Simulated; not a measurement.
Start from this file.

```yaml
crystal:
  lattice:
    - [2.94755, 0.00000, 0.00000]
    - [0.00000, 8.26330, 0.00000]
    - [0.00000, 0.00000, 3.22198]
  atoms:
    - { symbol: Ga, position: [0.50000, 0.63300, 0.25000] }
    - { symbol: Ga, position: [0.00000, 0.86700, 0.75000] }
    - { symbol: Ga, position: [0.00000, 0.13300, 0.25000] }
    - { symbol: Ga, position: [0.50000, 0.36700, 0.75000] }
```

Question: Describe what this structure looks like.

Answer: The element is gallium. The structure has Cmcm (No. 63) symmetry and a base-centred orthorhombic lattice. The cell holds four atoms. Within bonding distance, the neighbour counts come to Ga 8.

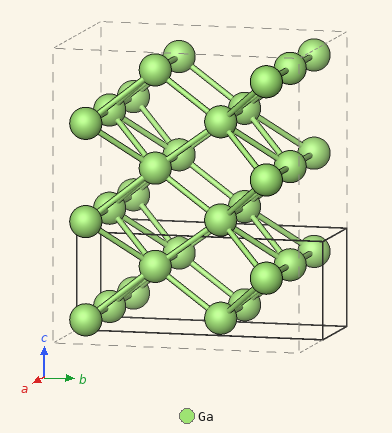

Ball-and-stick representation of a periodic structure, projected slightly off an axis. 2×1×3 cells are drawn; the solid outline is the conventional unit cell. Colours: gallium green.

The model was built from a measured structure from the Crystallography Open Database. The cell was then strained or its atoms displaced on purpose. A calculation with the program used it as input.

At this level of theory the cell isn't at rest (stretched, at -6 GPa), so its distances can differ from those at equilibrium, the more so the softer the solid.

Time and hardware: the run behind this (2 atoms in its input) took 44 s on one thread of Arm Neoverse V2, with a peak memory of 0.59 GiB. Launch command: `dft run input.yaml --threads 1 --pin off --max-ram 3072MiB --backend cpu --events-out ev --progress --plain --runs-dir out`. The host was shared, and the program was a development build.
